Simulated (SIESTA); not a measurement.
# Energy of AlRu along an even scaling of the cell

System: AlRu (Pm-3m, 2 atoms in the cell).
Method: Kohn-Sham DFT of a periodic cell, LDA, PseudoDojo 0.4 standard, converted to PSML, no spin polarisation (SIESTA 5.4.2).

The 7 runs differ only in the geometry, by an even scaling of the cell at fixed fractional positions. The structure derives from an entry of the Crystallography Open Database.

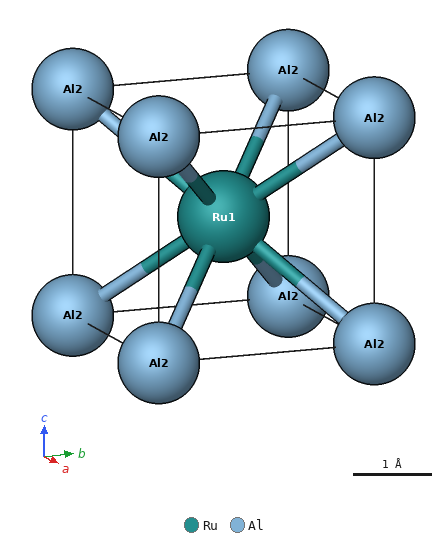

Figure 1. The structure of run 4 (ball-and-stick view of the cell of the calculation, seen slightly off an axis; atoms are numbered from 1 in the order of the input). An atom can appear more than once, as a periodic image.

### Input of run 4
```
SystemName                      AlRu
SystemLabel                     AlRu
NumberOfSpecies                 2
NumberOfAtoms                   2
%block ChemicalSpeciesLabel
  1  44 Ru
  2  13 Al
%endblock ChemicalSpeciesLabel

LatticeConstant                 1.0 Ang
%block LatticeVectors
     2.9916000000     0.0000000000     0.0000000000
     0.0000000000     2.9916000000     0.0000000000
     0.0000000000     0.0000000000     2.9916000000
%endblock LatticeVectors
AtomicCoordinatesFormat         Fractional
%block AtomicCoordinatesAndAtomicSpecies
     0.5000000000     0.5000000000     0.5000000000  1  Ru
     0.0000000000     0.0000000000     0.0000000000  2  Al
%endblock AtomicCoordinatesAndAtomicSpecies

%block kgrid.MonkhorstPack
    9   0   0  0.0
    0   9   0  0.0
    0   0   9  0.0
%endblock kgrid.MonkhorstPack
XC.Functional                   LDA
XC.Authors                      PW92
PAO.BasisSize                   DZP
PAO.EnergyShift                 0.003 Ry
Mesh.Cutoff                     800 Ry
OccupationFunction              FD
ElectronicTemperature           0.05 eV
MaxSCFIterations                120
SCF.MustConverge                false
SCF.Mixer.Method                Pulay
SCF.Mixer.Weight                0.25
SCF.Mixer.History               8
SCF.DM.Tolerance                5.0e-05
SCF.H.Tolerance                 1.0e-03 eV
WriteForces                     true
Charge.Mulliken                 end
BandLinesScale                  ReciprocalLatticeVectors
%block BandLines
    1    0.000000   0.000000   0.000000  \Gamma
   11    0.000000   0.500000   0.000000  X
   11    0.500000   0.500000   0.000000  M
   15    0.000000   0.000000   0.000000  \Gamma
   18    0.500000   0.500000   0.500000  R
   15    0.000000   0.500000   0.000000  X
    1    0.500000   0.500000   0.000000  M
   11    0.500000   0.500000   0.500000  R
%endblock BandLines
%block PAO.Basis
  Ru 5
  n=4 0 2
    3.003 0.000
  n=5 0 2
    8.463 0.000
  n=4 1 2
    3.442 0.000
  n=5 1 1
    8.463
  n=4 2 2
    5.937 0.000
%endblock PAO.Basis
```

Command:
```bash
siesta < AlRu.fdf > AlRu.out 2>&1
```

Lattice vectors (Å) and fractional positions of run 4:
```
   2.991600    0.000000    0.000000
   0.000000    2.991600    0.000000
   0.000000    0.000000    2.991600
Ru  0.500000  0.500000  0.500000
Al  0.000000  0.000000  0.000000
```

Run 6 has the same physical settings and fractional positions; its lattice vectors (Å) are:
```
   3.030968    0.000000    0.000000
   0.000000    3.030968    0.000000
   0.000000    0.000000    3.030968
```

### Results, with one run withheld

| run | volume per atom (Å³) | free energy per atom, from the lowest run given (meV) | pressure (GPa) |
| --- | --- | --- | --- |
| 1 | 12.584 | 8.14 | 7.65 |
| 2 | 12.851 | 0.00 | 2.21 |
| 3 | 13.119 | 0.46 | −2.59 |
| 4 | 13.387 | 8.34 | −6.81 |
| 5 | 13.655 | 23.01 | −10.66 |
| 6 | 13.922 | ? | ? |
| 7 | 14.190 | 69.75 | −17.01 |

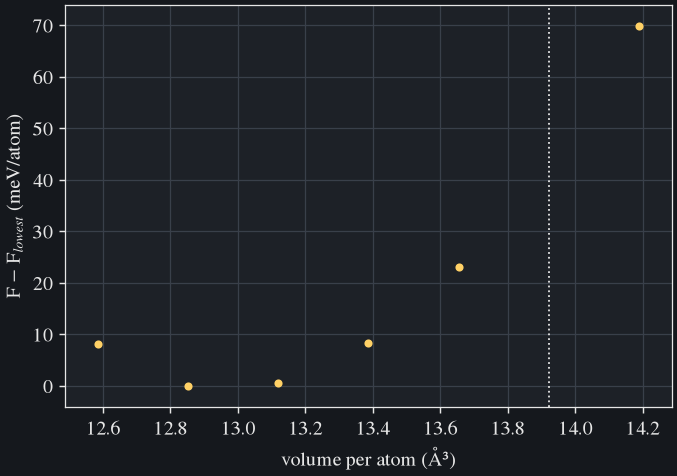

Figure 2. Free energy per atom of the runs given; the dotted line marks run 6.

What should run 6 give?

A cubic polynomial in V^(−2/3) (the Birch–Murnaghan form), fitted to the 6 runs given, misses them by at most 0.05 meV per atom. With x = V^(−2/3) − 0.17832 Å⁻², it reads F = 4.3225 − 3618.5 x + 6.3891e+05 x² + 9.097e+05 x³ (meV per atom). At run 6 it gives 43.66 meV per atom, and the run itself gives 43.76. The slope of the fit gives a pressure −dF/dV of −14.05 GPa there, and the run prints −14.02 GPa. The fit has its minimum at 12.972 Å³ per atom, where V d²F/dV² gives 233 GPa: the bulk modulus at this level, since symmetry fixes the shape and the positions.

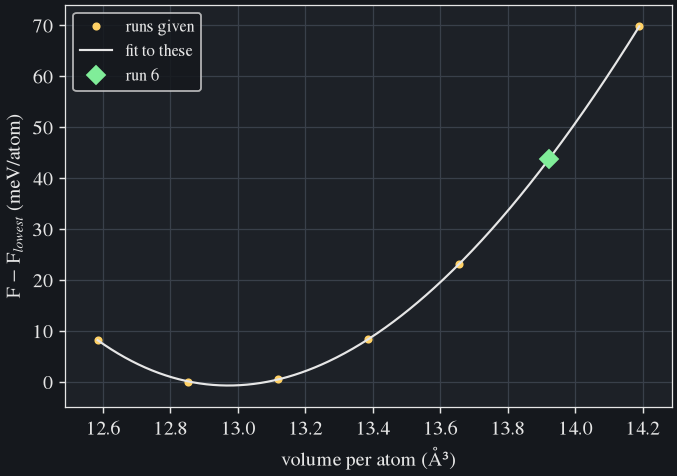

Figure 3. The fit and the withheld run.

### Some lines of the output (run 6)
```
[...]
outcell: Cell volume (Ang**3)        :     27.8448
stepf: Fermi-Dirac step function
siesta: Etot    =     -2813.334738
siesta: FreeEng =     -2813.343006
        iscf     Eharris(eV)        E_KS(eV)     FreeEng(eV)     dDmax    Ef(eV) dHmax(eV)
siesta: E_KS(eV) =            -2817.1106
siesta: E_KS - E_eggbox =     -2817.1106
siesta: Etot    =     -2817.110577
siesta: FreeEng =     -2817.126389
siesta:         Fermi =      -7.024132
siesta: Cell volume =         27.844788 Ang**3
    Orbital volume contribution        =           3.193367 eV
```

Notes: Points of doubt noted for this run: mulliken charges of long orbitals. With a small basis of atomic orbitals these values can differ much from converged plane-wave results.

Wall times with 2 atoms in the input: LDA single point (6 runs), 1.9 to 2.4 min each; LDA band structure, 2.2 min. They ran on one thread of Arm Neoverse V2. This isn't a like-for-like benchmark. The hosts were shared with other jobs, which can slow a run.
